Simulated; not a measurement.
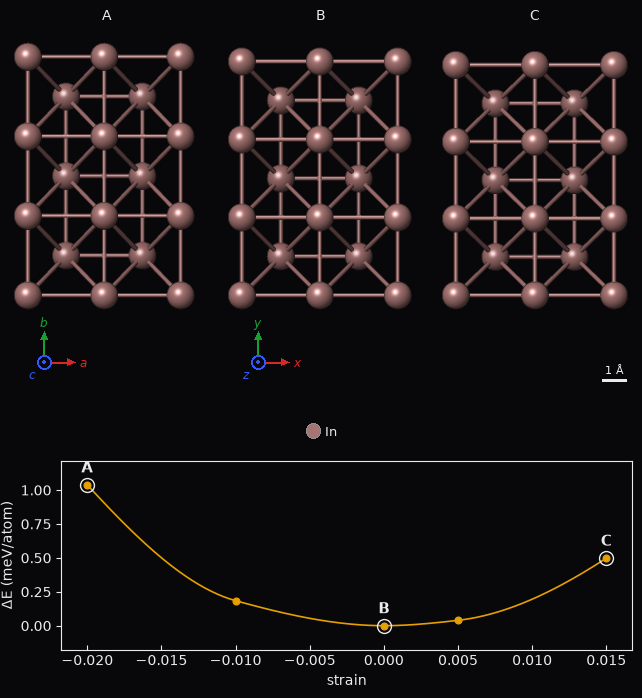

Crystalline In (I4/mmm): the cell is strained along x and oppositely along y, with the atoms kept at their fractional coordinates. x, y and z are the Cartesian axes of the input. The lettered frames are marked on the plot. A ball-and-stick model of the conventional cell (2 times the calculation's cell), repeated 2 × 3 × 1 with one cell outlined, seen along the c axis. Lengths and directions refer to the drawn axes.

Method: DFT PBEsol, scalar-relativistic, plane waves, PAW. Settings: plane-wave cutoff 420 eV; k-point mesh 20 × 20 × 20; occupations gaussian; smearing width 0.15 eV; no spin polarisation. Energies (free energies at the smearing named) are counted from the cell as listed in its source, which wasn't relaxed.

### Describe the profile.

Of the computed points the lowest is at the strain 0.00, 0.00 meV/atom. The unrelaxed reference is under a pressure of −0.9 GPa. The distortion takes the space group from I4/mmm to Immm. At the strain −0.02 the cell of the drawing goes a 3.252 → 3.187 Å, b 3.252 → 3.317 Å.

The computed points:

```tsv
strain	ΔE (meV/atom)
−0.020	1.04
−0.010	0.18
0.000	0.00
0.005	0.04
0.015	0.50
```

Time and hardware: 5 of the runs behind this (PBEsol single point) took 10 to 18 s of wall time each (median 17 s), on one thread of Intel Xeon Platinum 8488C (Sapphire Rapids), where recorded. Some hosts were shared, and the program was a development build.
